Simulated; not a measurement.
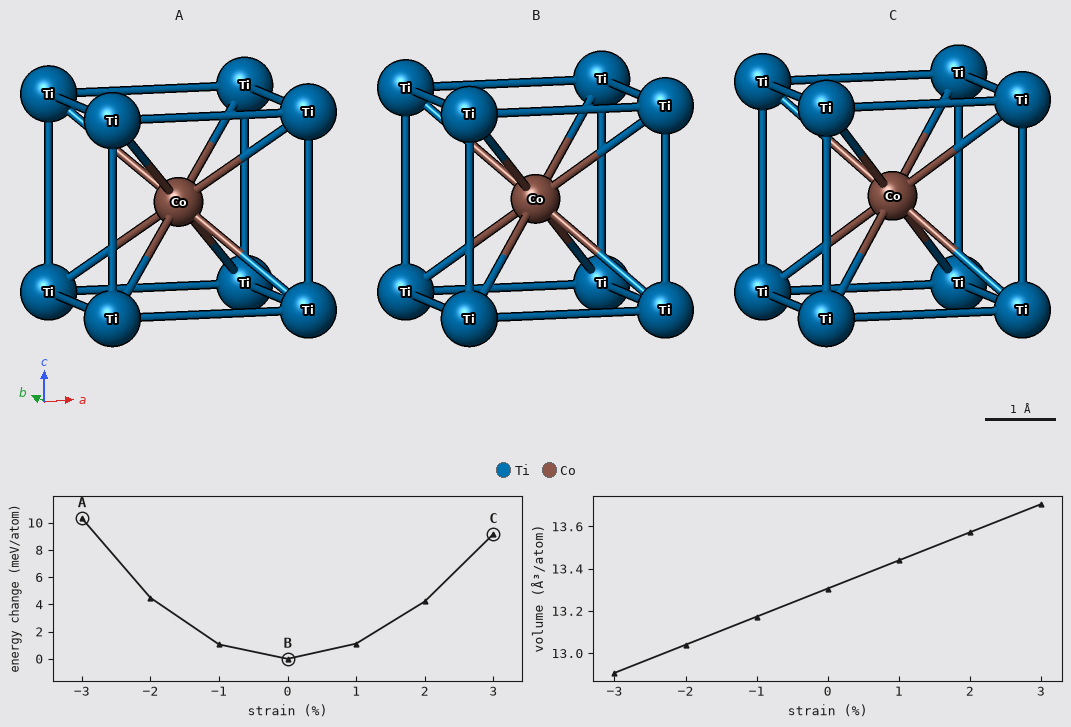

Members of a series of calculations on a crystal of TiCo (set up in Pm-3m), marked on the first curve. The picture is a ball-and-stick view of the cell of the calculation, seen slightly off an axis.

Theory: DFT PBE, scalar-relativistic, plane waves, PAW. Settings: plane-wave cutoff 420 eV; k-point mesh 18 × 18 × 18; occupations gaussian; smearing width 0.1 eV; collinear spin.

Describe the series.

Answer. Strain along c alone, the other axes held, atoms relaxed. A (strain −3.0 %): energy change 10.3 meV/atom, volume 12.91 Å³ per atom. B (strain 0.0 %): energy change 0.0 meV/atom, volume 13.31 Å³ per atom. C (strain 3.0 %): energy change 9.2 meV/atom, volume 13.71 Å³ per atom. The rest compares A with C. The drawn cell changes as follows: a = b unchanged at 2.986 Å, c 2.896 → 3.075 Å (+6.2 %); the volume changes by +6.2 %. Among the bonded contacts that change: Ti–Ti 2.896 → 3.075 Å, Co–Co 2.896 → 3.075 Å, Co–Ti 2.560 → 2.612 Å.

Time and hardware: 7 of the runs behind this (PBE single point; inputs of 2 atoms) took 12 to 59 s of wall time each (median 56 s), on one thread of Intel Xeon 6975P-C (Granite Rapids) or Intel Xeon Platinum 8259CL (Skylake/Cascade Lake). The hosts were shared, and the program was a development build.
